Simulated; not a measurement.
## SnSe$_{2}$: 7 runs along one coordinate

System: SnSe$_{2}$ (3 atoms in the cell).
Method: DFT LDA+D3(BJ), scalar-relativistic, plane waves, PAW, no spin polarisation.

The 7 runs differ only in the geometry, by a strain of the cell at fixed fractional positions. Against run 4, the strain is εzz = η. The structure derives from an entry of the Crystallography Open Database.

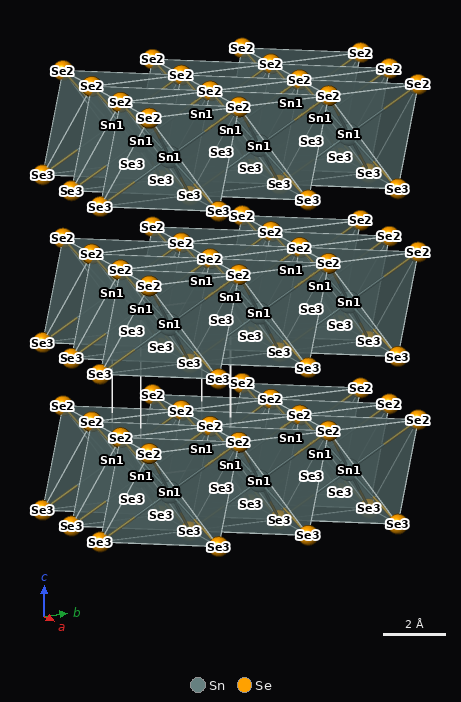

Figure 1. The structure of run 4 (polyhedral view of the cell of the calculation, repeated 2 × 2 × 2, seen slightly off an axis; polyhedra are completed across the faces of the cell; atoms are numbered from 1 in the order of the input).

### Input of run 4
```yaml
crystal:
  lattice:
    - [4.045, 0.0, 0.0]
    - [-2.0225, 3.5030727583, 0.0]
    - [0.0, 0.0, 5.5404952156]
  atoms:
    - { symbol: Sn, position: [0.0, 0.0, 0.0] }
    - { symbol: Se, position: [0.3333333333, 0.6666666667, 0.2842220663] }
    - { symbol: Se, position: [0.6666666667, 0.3333333333, 0.7157779337] }
basis:
  ecutwfc: 420
kpoints:
  mp_grid: { grid: [12, 12, 8] }
hamiltonian:
  xc: lda
  pseudopotentials: { kind: paw }
  dispersion: d3bj
scf:
  occupations: { method: gaussian, width: 0.15 }
output:
  forces: true
  stress: true
  eigenvalues: true
```

Command:
```bash
dft run input.yaml --threads 1 --pin off --max-ram 2048MiB --backend cpu --events-out ev --progress --plain --runs-dir out
```

Run 5 differs from it as follows:
```diff
-    - [0.0, 0.0, 5.5404952156]
+    - [0.0, 0.0, 5.8064]
```

### Results, with one run withheld

```tsv
run	strain parameter η (%)	free energy per atom, from the lowest run given (meV)	pressure (GPa)
1	−14.3993	21.70	1.81
2	−9.6001	0.00	−2.36
3	−4.7991	8.86	−5.62
4	0.0000	47.05	−8.10
5	4.7993	?	?
6	9.6003	201.11	−11.19
7	14.3995	309.36	−11.97
```

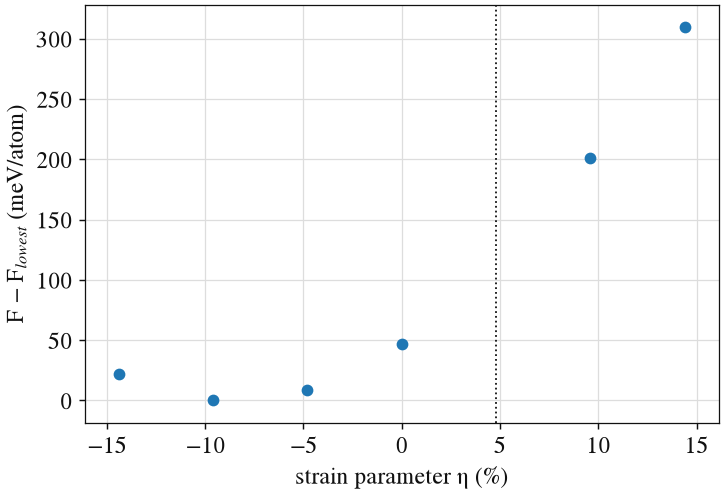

Figure 2. Free energy per atom of the runs given; the dotted line marks run 5.

Fit the runs given and predict run 5.

A cubic polynomial in the coordinate, fitted to the 6 runs given, misses them by at most 0.52 meV per atom. With x = η + 0.7998, it reads F = 39.186 + 9.9497 x + 0.58042 x² − 0.0042544 x³ (meV per atom). At run 5 it gives 112.34 meV per atom, and the run itself gives 112.18. The fit has its minimum at η = −8.6870 %.

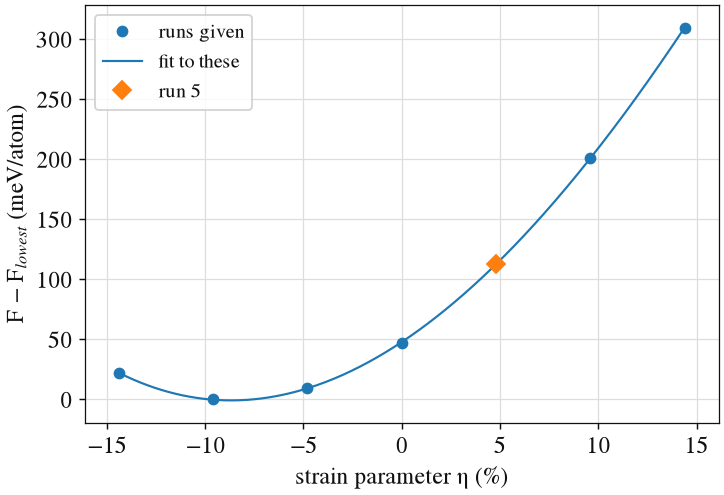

Figure 3. The fit and the withheld run.

### Output, shortened to warnings, some set-up lines, iterations and results (run 5)
```
Warning: the engine holds no damping parameters fitted to this dispersion correction and functional, so the run takes those fitted to pbe (hamiltonian.dispersion, under Limitations)
Basis set: ecut = 420 eV, 1627 PW (Γ)
Symmetry: 12 space group operations
k-points: 131 of 1152
Initial density: superposition of atomic densities (neutral atoms: chi_scale 0, normalization atom), corrected by the library's trained network
[...]
SCF iter   1: F=—  HF=-16647.717008 eV  |F-HF|=—  |Δ(HF+E_count)|=         —  Δρ=4.97e-3  dr2=9.12e-3  ethr=1.77e-3  ⟨swp⟩=6.1  Hψ=15608  notcnv=0
SCF iter   2: F=—  HF=-16647.712567 eV  |F-HF|=—  |Δ(HF+E_count)|=   4.44e-3  Δρ=1.47e-3  dr2=1.45e-3  ethr=1.98e-5  ⟨swp⟩=2.7  Hψ=8587  notcnv=0
SCF iter   3: F=—  HF=-16647.711598 eV  |F-HF|=—  |Δ(HF+E_count)|=   9.70e-4  Δρ=4.62e-4  dr2=1.82e-4  ethr=3.16e-6  ⟨swp⟩=2.0  Hψ=6608  notcnv=0
SCF iter   4: F=—  HF=-16647.711501 eV  |F-HF|=—  |Δ(HF+E_count)|=   9.69e-5  Δρ=8.01e-5  dr2=4.48e-6  ethr=3.95e-7  ⟨swp⟩=2.0  Hψ=5322  notcnv=0
SCF iter   5: F=—  HF=-16647.711498 eV  |F-HF|=—  |Δ(HF+E_count)|=   2.82e-6  Δρ=1.34e-5  dr2=3.70e-7  ethr=9.75e-9  ⟨swp⟩=2.1  Hψ=6235  notcnv=0
SCF iter   6: F=-16647.711498 eV  HF=-16647.711498 eV  |F-HF|=6.00e-10  |Δ(HF+E_count)|=   8.06e-8  Δρ=2.41e-6  dr2=3.25e-9  ethr=2.17e-10  ⟨swp⟩=7.5  Hψ=15550  notcnv=0
SCF 1 converged in 6 iterations: F = -16647.711498 eV  dr2 = 3.25e-9
SCF converged after 6 iterations
Free energy (F): -16647.711498 eV
Harris-Foulkes:  -16647.711498 eV  (|F-HF|=6.00e-10)
Internal energy: -16647.702301 eV  (E = F + TS)
E sigma→0 (E₀):  -16647.706899 eV
Entropy (-TS):   -0.009197 eV (-3.066 meV/atom)
Fermi energy:    7.331652 eV
--- Per-component energies (eV) ---
  E_band       = -907.964559
  E_kinetic    = 420.993528
  E_local      = -5884.733998  (includes V_loc(G=0)·N_el)
  E_nonlocal   = -1204.757452
  E_hartree    = 2992.786468
  E_xc         = -582.769593
  E_vxc        = -291.409818  (∫ρ·V_xc dr)
  E_paw        = -7652.006920  (= ΣΔE_a)
  E_vpaw       = 66.370886  (= ΣTr[D̂ρ^β])
  E_aug_tail   = -0.001185  (compensation charges beyond the density's cutoff)
  E_ewald      = -4741.054361
  E_disp       = -1.018411  (pairwise vdW)
  E_core_change = 4.859623  (= ΣΔE_core)
  E_smearing   = -0.009197  (= −TS)
  E_closure    = 0.000000  (closes the sum)
  Σ components = -16647.711498   (vs F -16647.711498, Δ=0.00e0)
--- Forces (eV/Å), atoms counted from 1 ---
  atom   1  Sn     0.00000000     0.00000000     0.00000000
  atom   2  Se    -0.00000000     0.00000000    -0.77770337
  atom   3  Se     0.00000000    -0.00000000     0.77770337
  max |Σ_I F_I| component: 2.22e-16 eV/Å
--- Stress (GPa, compression-positive) ---
       -9.936381      -0.000000      -0.000000
        0.000000      -9.936381       0.000000
       -0.000000       0.000000      -9.899761
  P = ⅓ Tr σ = -9.9242 GPa (-99.242 kbar)
```

Notes on the run: the dispersion correction has no parameters fitted for this combination and takes those fitted for PBE.

Timing: 7 timed runs behind this (LDA+D3(BJ) single point; inputs of 3 atoms) took 20 to 28 s of wall time each (median 24 s), on one thread of Arm Neoverse N1. The hosts were shared, and the program was a development build.
